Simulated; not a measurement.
# GeS2: from the listed structure to its properties, part 2 of 3

This session takes GeS2 and sets out to find the equilibrium cell, see whether it has a gap, which orbitals make up the states near it and how charge is shared and locate the band edges and the effective masses.

DFT PBEsol+D3(BJ), scalar-relativistic, plane waves, PAW. The steps go on from the part before.

## (3) The relaxation

Contents of input.yaml:

```yaml
crystal:
  lattice:
    - [3.48734955, 0.0, 0.0]
    - [0.0, 3.48734955, 0.0]
    - [0.0, 0.0, 11.38042621]
  atoms:
    - { symbol: Ge, position: [0.0, 0.0, 0.5] }
    - { symbol: Ge, position: [0.5, 0.5, 0.0] }
    - { symbol: S, position: [0.0, 0.5, 0.87654366] }
    - { symbol: S, position: [0.0, 0.5, 0.37654366] }
    - { symbol: S, position: [0.5, 0.0, 0.62345634] }
    - { symbol: S, position: [0.5, 0.0, 0.12345634] }
basis:
  ecutwfc: 420
kpoints:
  mp_grid: { grid: [8, 8, 4] }
hamiltonian:
  xc: pbesol
  dispersion: d3bj
scf:
  occupations: { method: gaussian, width: 0.02 }
output:
  forces: true
  stress: true
  eigenvalues: true
  write_density: true
  write_potential: true
  elf: true
  volumetric_format: npy
relax:
  adjacent_minimum: "off"
  f_tol: 0.005
  max_steps: 80
  cell: { stress_tol: 0.05 }
```

Started as:

```bash
dft run input.yaml --threads 1 --pin off --max-ram 2560MiB --backend cpu --events-out ev --progress --plain --runs-dir out
```

The log of the run:

```text
Warning: RAYON_NUM_THREADS=1 ignored (pool sized by the plan → 1); use --threads N
Engine: dft, aarch64-unknown-linux-gnu
Pseudopotentials: kind: paw
Pseudopotential: Ge, paw, valence charge 14, recommended cutoff 420 eV (normal), Ge.paw
Pseudopotential: S, paw, valence charge 6, recommended cutoff 420 eV (normal), S.paw
Functional definition: PBEsol
  exchange = pbesol_x
  correlation = pbesol_c
Crystal: 6 atoms, lattice volume = 138.404 Å³
Basis set: ecut = 420 eV, 2667 PW (Γ), exchange–correlation on 48×48×160 points (8 copies of the dense FFT grid, shifted against one another)
Bands: 32, of which v1, the nominal top of the filled ones, is band 26 counted from 1 (25 counted from 0)
Symmetry: 16 space group operations
Space group: P42/nmc (ITA 137), of the structure as read, at distance tolerance 5.2e-5 Å
k-points: 45 of 256
Non-local potential: Ge, projectors of the file, l = 0: 2, l = 1: 2, l = 2: 3, l = 3: 1
Non-local potential: S, projectors of the file, l = 0: 2, l = 1: 2, l = 2: 2
PAW form: soft (Blöchl's): semilocal exchange-correlation on the pseudo side does not see the compensation charge
PAW frozen core: Ge, regenerated for the run's functional, and the local potential with it (the file was generated under x = pbe(κ = 0.804, μ = 0.2195149727645171), c = pbe(β = 0.06672455060314922))
PAW frozen core: S, regenerated for the run's functional, and the local potential with it (the file was generated under x = pbe(κ = 0.804, μ = 0.2195149727645171), c = pbe(β = 0.06672455060314922))
PAW one-centre angular grid: Ge, 590 points (default); XC on 64 Gauss nodes
PAW one-centre angular grid: S, 110 points (default); XC on 64 Gauss nodes
Initial density: superposition of atomic densities (neutral atoms: chi_scale 0, normalization atom), corrected by the library's trained network
Initial wavefunctions: pseudopotential atomic-orbital guess
Functional: x = pbesol(κ = 0.804, μ = 0.12345679012345678), c = pbesol(β = 0.046)
SCF iter   1: F=—  HF=-12049.702053 eV  |F-HF|=—  |Δ(HF+E_count)|=         —  Δρ=3.76e-3  dr2=3.17e-2  ethr=1.77e-3  ⟨swp⟩=6.8  Hψ=6597  notcnv=0
preconditioner: auto → Resta (q_TF=auto, 2.318 Å⁻¹)  ε∞=4.5  [insulator: Δε(μ)=0.987 eV  Ē_g=9.477 eV  σ=0.020 eV  W_gap=1.00  n_scr=28 (ndim 8)  ℏωp=17.9 eV  f_vac=0.026  D(μ)=0.00/eV (n_scr^D=0)  ε∞_Penn≈4.5]
SCF iter   2: F=—  HF=-12049.692677 eV  |F-HF|=—  |Δ(HF+E_count)|=   9.38e-3  Δρ=1.63e-3  dr2=4.59e-3  ethr=6.09e-5  ⟨swp⟩=2.8  Hψ=2513  notcnv=0  defer=81
SCF iter   3: F=—  HF=-12049.692159 eV  |F-HF|=—  |Δ(HF+E_count)|=   5.19e-4  Δρ=5.05e-4  dr2=2.95e-4  ethr=8.83e-6  ⟨swp⟩=2.0  Hψ=2647  notcnv=0  defer=81
SCF iter   4: F=—  HF=-12049.692082 eV  |F-HF|=—  |Δ(HF+E_count)|=   7.63e-5  Δρ=2.35e-4  dr2=9.62e-5  ethr=5.67e-7  ⟨swp⟩=2.1  Hψ=2192  notcnv=0  defer=81
SCF iter   5: F=—  HF=-12049.692422 eV  |F-HF|=—  |Δ(HF+E_count)|=   3.40e-4  Δρ=6.76e-5  dr2=7.09e-6  ethr=1.85e-7  ⟨swp⟩=2.0  Hψ=1771  notcnv=0  defer=81
SCF iter   6: F=—  HF=-12049.692427 eV  |F-HF|=—  |Δ(HF+E_count)|=   4.88e-6  Δρ=1.22e-5  dr2=2.54e-7  ethr=1.36e-8  ⟨swp⟩=2.0  Hψ=2529  notcnv=0  defer=81
SCF iter   7: F=-12049.692428 eV  HF=-12049.692427 eV  |F-HF|=1.54e-8  |Δ(HF+E_count)|=   4.85e-7  Δρ=3.60e-6  dr2=1.66e-8  ethr=1.92e-10  ⟨swp⟩=13.5  Hψ=10289  notcnv=0
SCF 1 converged in 7 iterations: F = -12049.692428 eV  dr2 = 1.66e-8
relax step   1: F+E_penalty+E_count = -12049.69242751 eV  Δ(F+E_penalty+E_count) = +0.000e0 eV  max|allowed force component| = 1.686e-1 eV/Å  Δτ_max = 0.0000 Å  P = -1.656 GPa  Ω = 138.404 Å³  (7 SCF iters, dr2 threshold 1.00e-7 eV, accepted)
Crystal: 6 atoms, lattice volume = 123.569 Å³
Basis set: ecut = 420 eV, 2397 PW (Γ), exchange–correlation on 48×48×160 points (8 copies of the dense FFT grid, shifted against one another)
Initial density: handed on by an earlier stage of this run
Initial wavefunctions: those handed on with the density
iter 1 solved again at ethr=1.37e-4 eV; its pass at ethr=3.10e-3 eV (dr2=7.14e-2 eV) is discarded
SCF iter   1: F=—  HF=-12049.782615 eV  |F-HF|=—  |Δ(HF+E_count)|=         —  Δρ=8.35e-3  dr2=7.16e-2  ethr=1.37e-4  ⟨swp⟩=1.6  Hψ=7636  notcnv=0
preconditioner: auto → Resta (q_TF=auto, 2.362 Å⁻¹)  ε∞=4.9  [insulator: Δε(μ)=1.089 eV  Ē_g=9.608 eV  σ=0.020 eV  W_gap=1.00  n_scr=28 (ndim 8)  ℏωp=18.9 eV  f_vac=0.000  D(μ)=0.00/eV (n_scr^D=0)  ε∞_Penn≈4.9]
SCF iter   2: F=—  HF=-12049.767643 eV  |F-HF|=—  |Δ(HF+E_count)|=   1.50e-2  Δρ=4.65e-3  dr2=2.07e-2  ethr=1.37e-4  ⟨swp⟩=2.1  Hψ=1770  notcnv=0
SCF iter   3: F=—  HF=-12049.762744 eV  |F-HF|=—  |Δ(HF+E_count)|=   4.90e-3  Δρ=7.15e-4  dr2=5.87e-4  ethr=3.98e-5  ⟨swp⟩=3.3  Hψ=2852  notcnv=0
SCF iter   4: F=—  HF=-12049.762517 eV  |F-HF|=—  |Δ(HF+E_count)|=   2.27e-4  Δρ=3.15e-4  dr2=1.03e-4  ethr=1.13e-6  ⟨swp⟩=2.0  Hψ=2435  notcnv=0
SCF iter   5: F=—  HF=-12049.762713 eV  |F-HF|=—  |Δ(HF+E_count)|=   1.96e-4  Δρ=9.52e-5  dr2=1.15e-5  ethr=1.99e-7  ⟨swp⟩=2.3  Hψ=2497  notcnv=0
SCF iter   6: F=-12049.762724 eV  HF=-12049.762724 eV  |F-HF|=2.55e-7  |Δ(HF+E_count)|=   1.08e-5  Δρ=1.32e-5  dr2=1.90e-7  ethr=1.15e-9  ⟨swp⟩=8.0  Hψ=10124  notcnv=0
the search or the solves at the SCF's close seem to have found levels that the self-consistency loop had missed (the run counts 1). By its estimate they hold under 1e-12 electrons; where the run keeps them, the occupations were computed again with them
SCF 2 converged in 6 iterations: F = -12049.762724 eV  dr2 = 1.90e-7
relax step   2: F+E_penalty+E_count = -12049.76272396 eV  Δ(F+E_penalty+E_count) = -7.030e-2 eV  max|allowed force component| = 2.756e-1 eV/Å  Δτ_max = 0.1318 Å  P = +0.339 GPa  Ω = 123.569 Å³  energy of the carried Pulay correction = +1.498e-3 eV  (6 SCF iters, dr2 threshold 6.00e-7 eV, accepted)
Crystal: 6 atoms, lattice volume = 124.665 Å³
Basis set: ecut = 420 eV, 2447 PW (Γ), exchange–correlation on 48×48×160 points (8 copies of the dense FFT grid, shifted against one another)
iter 1 solved again at ethr=1.40e-5 eV; its pass at ethr=3.10e-3 eV (dr2=7.27e-3 eV) is discarded
SCF iter   1: F=—  HF=-12049.820104 eV  |F-HF|=—  |Δ(HF+E_count)|=         —  Δρ=1.97e-3  dr2=7.64e-3  ethr=1.40e-5  ⟨swp⟩=2.1  Hψ=8114  notcnv=0
preconditioner: auto → Resta (q_TF=auto, 2.358 Å⁻¹)  ε∞=4.8  [insulator: Δε(μ)=1.088 eV  Ē_g=9.595 eV  σ=0.020 eV  W_gap=1.00  n_scr=26 (ndim 8)  ℏωp=18.8 eV  f_vac=0.000  D(μ)=0.00/eV (n_scr^D=0)  ε∞_Penn≈4.8]
SCF iter   2: F=—  HF=-12049.818688 eV  |F-HF|=—  |Δ(HF+E_count)|=   1.42e-3  Δρ=1.01e-3  dr2=1.62e-3  ethr=1.40e-5  ⟨swp⟩=2.0  Hψ=1695  notcnv=0
SCF iter   3: F=—  HF=-12049.818397 eV  |F-HF|=—  |Δ(HF+E_count)|=   2.91e-4  Δρ=2.24e-4  dr2=5.55e-5  ethr=3.12e-6  ⟨swp⟩=2.0  Hψ=1917  notcnv=0
SCF iter   4: F=—  HF=-12049.818577 eV  |F-HF|=—  |Δ(HF+E_count)|=   1.80e-4  Δρ=8.20e-5  dr2=6.92e-6  ethr=1.07e-7  ⟨swp⟩=2.0  Hψ=2390  notcnv=0
iter 5 did not close the SCF: its close was put off for the readings that it lacked (scf_convergence_deferred on its scf_iter line)
SCF iter   5: F=-12049.818574 eV  HF=-12049.818573 eV  |F-HF|=3.79e-7  |Δ(HF+E_count)|=   4.14e-6  Δρ=2.34e-5  dr2=5.24e-7  ethr=1.33e-8  ⟨swp⟩=2.0  Hψ=2465  notcnv=0
SCF iter   6: F=-12049.818574 eV  HF=-12049.818574 eV  |F-HF|=1.19e-8  |Δ(HF+E_count)|=   4.42e-7  Δρ=3.76e-6  dr2=1.60e-8  ethr=1.01e-9  ⟨swp⟩=6.2  Hψ=9073  notcnv=0
SCF 3 converged in 6 iterations: F = -12049.818574 eV  dr2 = 1.60e-8
relax step   3: F+E_penalty+E_count = -12049.81857359 eV  Δ(F+E_penalty+E_count) = -5.585e-2 eV  max|allowed force component| = 9.058e-2 eV/Å  Δτ_max = 0.0039 Å  P = -0.269 GPa  Ω = 124.665 Å³  energy of the carried Pulay correction = +1.382e-3 eV  (6 SCF iters, dr2 threshold 6.00e-7 eV, accepted)
[... 13 lines left out ...]
relax step   4: F+E_penalty+E_count = -12049.82361359 eV  Δ(F+E_penalty+E_count) = -5.040e-3 eV  max|allowed force component| = 1.300e-1 eV/Å  Δτ_max = 0.0024 Å  P = +0.692 GPa  Ω = 123.277 Å³  energy of the carried Pulay correction = +1.530e-3 eV  (6 SCF iters, dr2 threshold 6.00e-7 eV, accepted)
[... 13 lines left out ...]
relax step   5: F+E_penalty+E_count = -12049.82812045 eV  Δ(F+E_penalty+E_count) = -4.507e-3 eV  max|allowed force component| = 6.083e-3 eV/Å  Δτ_max = 0.0250 Å  P = +0.097 GPa  Ω = 122.605 Å³  energy of the carried Pulay correction = +1.602e-3 eV  (6 SCF iters, dr2 threshold 6.00e-7 eV, accepted)
[... 12 lines left out ...]
relax step   6: F+E_penalty+E_count = -12049.82823259 eV  Δ(F+E_penalty+E_count) = -1.121e-4 eV  max|allowed force component| = 8.379e-4 eV/Å  Δτ_max = 0.0036 Å  P = +0.016 GPa  Ω = 122.952 Å³  energy of the carried Pulay correction = +1.564e-3 eV  (6 SCF iters, dr2 threshold 2.96e-8 eV, accepted)
Basis set: ecut = 420 eV, 2407 PW (Γ), exchange–correlation on 48×48×144 points (8 copies of the dense FFT grid, shifted against one another)
Initial wavefunctions: pseudopotential atomic-orbital guess (no wavefunctions were taken with the density)
iter 1 solved again at ethr=1.23e-7 eV; its pass at ethr=3.10e-3 eV (dr2=6.41e-5 eV) is discarded
SCF iter   1: F=—  HF=-12049.826420 eV  |F-HF|=—  |Δ(HF+E_count)|=         —  Δρ=7.39e-5  dr2=1.05e-6  ethr=1.23e-7  ⟨swp⟩=3.7  Hψ=10670  notcnv=0
preconditioner: auto → Resta (q_TF=auto, 2.364 Å⁻¹)  ε∞=4.9  [insulator: Δε(μ)=1.058 eV  Ē_g=9.612 eV  σ=0.020 eV  W_gap=1.00  n_scr=26 (ndim 8)  ℏωp=18.9 eV  f_vac=0.000  D(μ)=0.00/eV (n_scr^D=0)  ε∞_Penn≈4.9]
SCF iter   2: F=—  HF=-12049.826700 eV  |F-HF|=—  |Δ(HF+E_count)|=   2.80e-4  Δρ=5.22e-5  dr2=1.13e-6  ethr=2.01e-9  ⟨swp⟩=2.0  Hψ=2442  notcnv=0
SCF iter   3: F=—  HF=-12049.826701 eV  |F-HF|=—  |Δ(HF+E_count)|=   6.56e-7  Δρ=1.65e-5  dr2=1.04e-7  ethr=2.01e-9  ⟨swp⟩=2.1  Hψ=2491  notcnv=0
SCF iter   4: F=—  HF=-12049.826701 eV  |F-HF|=—  |Δ(HF+E_count)|=   9.34e-9  Δρ=1.77e-6  dr2=2.30e-9  ethr=2.00e-10  ⟨swp⟩=2.0  Hψ=1890  notcnv=0
iter 5 did not close the SCF: its close was put off for the readings that it lacked (scf_convergence_deferred on its scf_iter line)
SCF iter   5: F=-12049.826701 eV  HF=-12049.826701 eV  |F-HF|=7.28e-12  |Δ(HF+E_count)|=   2.52e-9  Δρ=2.25e-7  dr2=4.03e-11  ethr=4.42e-12  ⟨swp⟩=2.0  Hψ=2501  notcnv=0
SCF iter   6: F=-12049.826701 eV  HF=-12049.826701 eV  |F-HF|=3.64e-12  |Δ(HF+E_count)|=  1.82e-11  Δρ=3.99e-8  dr2=1.72e-12  ethr=1.00e-12  ⟨swp⟩=4.6  Hψ=6271  notcnv=0
SCF 7 converged in 6 iterations: F = -12049.826701 eV  dr2 = 1.72e-12
relax step   7: F+E_penalty+E_count = -12049.82670052 eV  Δ(F+E_penalty+E_count) = +1.532e-3 eV  max|allowed force component| = 1.020e-3 eV/Å  Δτ_max = 0.0000 Å  P = +0.017 GPa  Ω = 122.952 Å³  stress off target by 2.53e-2 GPa  SCF on the basis re-selected at this cell (its energy is not comparable with the rows above)  (6 SCF iters)
basis re-selected at this cell: Δ(F+E_penalty+E_count) = +1.532e-3 eV, ΔP = +0.001 GPa vs the last step (what re-selecting the basis moved, of the pressure what is left beyond the Pulay correction that the steps carried, after the strain that the cell walked since its last selection, with what the two solves' SCF thresholds leave and, on support functions, any second-order correction that the steps lacked; it is no measure of the basis error at this ecutwfc). The dense FFT grid was sized anew with the basis: this SCF ran on 24×24×72 points, the steps before it on 24×24×80, so part of this shift can come from that change (see relax.cell in the input reference). This SCF's stress stands 2.53e-2 GPa from its target on what of the cell is left free (relax.cell.stress_tol is 5.00e-2 GPa) and its largest allowed force component is 1.02e-3 eV/Å (relax.f_tol is 5.00e-3 eV/Å): within both
SCF converged after 6 iterations
Free energy (F): -12049.826701 eV
Harris-Foulkes:  -12049.826701 eV  (|F-HF|=3.64e-12)
Internal energy: -12049.826701 eV  (E = F + TS)
E sigma→0 (E₀):  -12049.826701 eV
Fermi energy:    7.122078 eV
--- Per-component energies (eV) ---
  E_band       = -354.104927
  E_kinetic    = 648.763272
  E_local      = -6068.918878  (includes V_loc(G=0)·N_el)
  E_nonlocal   = 960.825422
  E_hartree    = 2618.009083
  E_xc         = -533.068233
  E_vxc        = -477.284113  (∫ρ·V_xc dr)
  E_paw        = -6299.211316  (= ΣΔE_a)
  E_vpaw       = -653.509388  (= ΣTr[D̂ρ^β])
  E_aug_tail   = 0.000611  (compensation charges beyond the density's cutoff)
  E_ewald      = -3376.781732
  E_disp       = -1.528599  (pairwise vdW)
  E_core_change = 2.083670  (= ΣΔE_core)
  E_smearing   = -0.000000  (= −TS)
  E_closure    = -0.000000  (closes the sum)
  Σ components = -12049.826701   (vs F -12049.826701, Δ=0.00e0)
--- Forces (eV/Å), atoms counted from 1 ---
  atom   1  Ge     0.00000000     0.00000000     0.00000000
  atom   2  Ge     0.00000000     0.00000000     0.00000000
  atom   3  S     -0.00000000     0.00000000    -0.00101971
  atom   4  S      0.00000000     0.00000000    -0.00101971
  atom   5  S     -0.00000000     0.00000000     0.00101971
  atom   6  S      0.00000000     0.00000000     0.00101971
  max |Σ_I F_I| component: 2.78e-17 eV/Å
--- Stress (GPa, compression-positive) ---
        0.012690       0.000000       0.000000
        0.000000       0.012690       0.000000
        0.000000       0.000000       0.025340
  P = ⅓ Tr σ = 0.0169 GPa (0.169 kbar)
--- Band table (eV; the first three rows and the last of 45) ---
  k-point 0: bands = ["-18.5647", "-18.5646", "-18.5458", "-18.5458", "-18.5457", "-18.5457", "-18.5240", "-18.5237", "-18.4794", "-18.4794", "-8.6199", "-8.2335", "-6.7509", "-5.9144", "-0.5333", "1.1661", "3.2038", "3.2038", "3.2473", "3.5727", "3.5727", "5.6343", "5.6343", "5.6597", "6.4779", "6.4779", "7.6508", "8.2021", "8.7821", "8.8256", "11.7702", "11.7702"]
  k-point 1: bands = ["-18.5647", "-18.5646", "-18.5458", "-18.5458", "-18.5457", "-18.5457", "-18.5239", "-18.5238", "-18.4794", "-18.4794", "-8.5762", "-8.3089", "-6.6174", "-6.0333", "-0.3362", "0.8105", "3.2229", "3.2229", "3.5417", "3.5417", "3.6568", "5.2610", "5.7044", "5.7044", "6.4065", "6.4065", "7.9048", "8.3096", "8.6292", "8.7687", "11.9012", "11.9012"]
  k-point 2: bands = ["-18.5647", "-18.5647", "-18.5458", "-18.5458", "-18.5457", "-18.5457", "-18.5239", "-18.5239", "-18.4794", "-18.4794", "-8.4570", "-8.4570", "-6.3192", "-6.3192", "0.1769", "0.1769", "3.2460", "3.2460", "3.5072", "3.5072", "4.4619", "4.4619", "5.7909", "5.7909", "6.3187", "6.3187", "8.2991", "8.2991", "8.5679", "8.5679", "12.0913", "12.0913"]
  k-point 44: bands = ["-18.5664", "-18.5664", "-18.5664", "-18.5664", "-18.5097", "-18.5097", "-18.5059", "-18.5059", "-18.4965", "-18.4965", "-5.6169", "-5.6169", "-5.6169", "-5.6169", "-2.9981", "-2.9981", "1.0308", "1.0308", "3.0346", "3.0346", "3.0346", "3.0346", "3.4524", "3.4524", "4.3580", "4.3580", "8.5770", "8.5770", "9.5443", "9.5443", "9.5443", "9.5443"]
--- Relaxed structure (6 steps of the walk, 6 accepted, 1 SCFs on fresh bases) ---
  F+E_penalty+E_count = -12049.82670052 eV   max|allowed force component| = 1.020e-3 eV/Å   (the final SCF, on the basis selected at the relaxed cell)
  cell:  # Å, volume = 122.9516 Å³
    - [3.449648069003007, -1.0225158118871815e-33, 0.0]
    - [-1.0225158118871815e-33, 3.449648069003007, 0.0]
    - [0.0, 0.0, 10.33200224106014]
  atoms:
    - { symbol: Ge, position: [-5.1774543875678724e-36, -1.1505454194595272e-36, 0.5] }
    - { symbol: Ge, position: [0.5, 0.5, -4.061563056810476e-34] }
    - { symbol: S, position: [-1.1562981465568244e-34, 0.5, 0.8625303504616859] }
    - { symbol: S, position: [1.1217817839730384e-34, 0.5, 0.3625303504616861] }
    - { symbol: S, position: [0.5, -1.4957090452973843e-35, 0.6374696495383141] }
    - { symbol: S, position: [0.5, 1.2655999614054806e-35, 0.137469649538314] }
```

It took 90 s on 1 thread of Arm Neoverse V1, shared host; peak memory 0.46 GiB.

Relaxation path:

| step | E - E(step 1) (eV/cell) | largest force component (eV/Å) | pressure (GPa) | volume (Å³) |
| --- | --- | --- | --- | --- |
| 1 | 0.0000 | 0.1686 | -1.66 | 138.40 |
| 2 | -0.0703 | 0.2756 | 0.34 | 123.57 |
| 3 | -0.1261 | 0.0906 | -0.27 | 124.67 |
| 4 | -0.1312 | 0.1300 | 0.69 | 123.28 |
| 5 | -0.1357 | 0.0061 | 0.10 | 122.60 |
| 6 | -0.1358 | 0.0008 | 0.02 | 122.95 |
| 7 | -0.1343 | 0.0010 | 0.02 | 122.95 |

Step 1 is the start. Step 7 repeats the geometry before it on a plane-wave basis chosen anew for that cell, so its energy need not be comparable with the rows above.

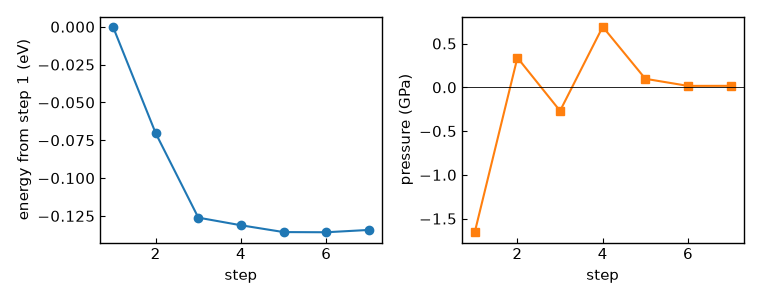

Energy and pressure along the relaxation.

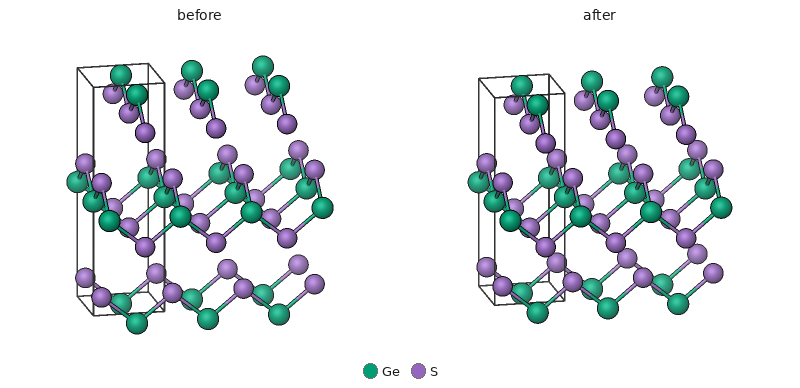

The structure before (left) and after (right) the relaxation, drawn at the same scale.

|  | before | after | change |
| --- | --- | --- | --- |
| a (Å) | 3.487 | 3.450 | -1.1 % |
| b (Å) | 3.487 | 3.450 | -1.1 % |
| c (Å) | 11.380 | 10.332 | -9.2 % |
| volume (Å³/atom) | 23.07 | 20.49 | -11.2 % |
| shortest distance (Å) | 2.239 | 2.234 | -0.2 % |
| space group (0.01 Å) | P4_2/nmc | P4_2/nmc | same |

The run keeps the 16 symmetry operations of the start, so it could not have lowered the symmetry.

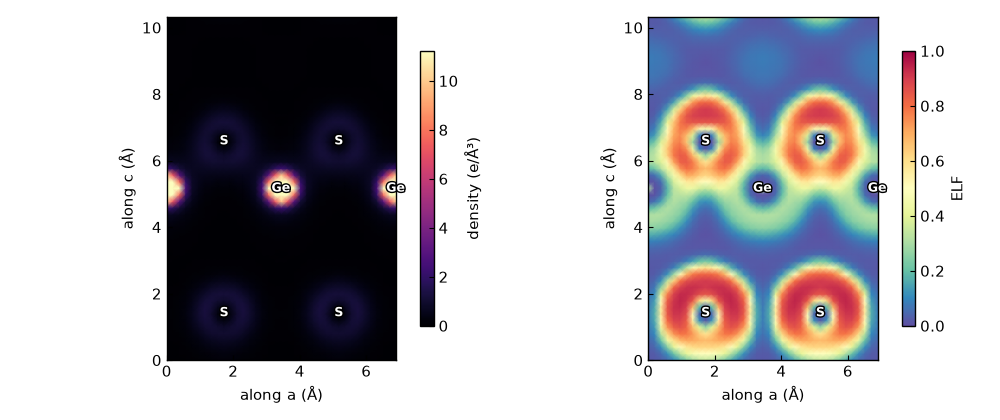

Density (left) and ELF (right) in a lattice plane of the grid's cell (edges 3.45 and 10.33 Å, at 0.000 of the third edge), which holds Ge and S. Only atoms in the plane are labelled; the density scale stops at 11.23 e/Å³. Both are smooth fields of the valence electrons: close to the nuclei they are not physical.

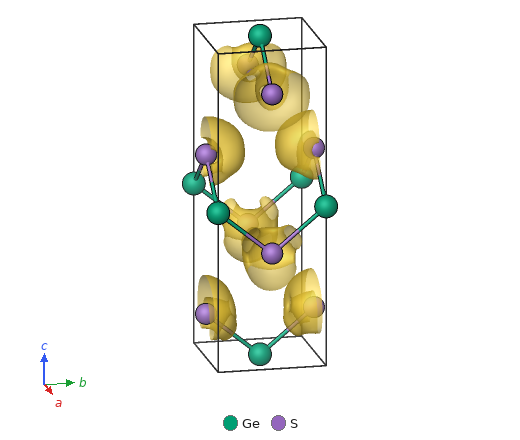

Surface of ELF = 0.78, drawn in one cell.

Maxima of ELF outside the ion cores: 0.94 beside S, off the lines to its neighbours, 0.9 Å from S; 0.84 on the S–Ge line, 0.9 Å from S.

[end of part 2 of 3]
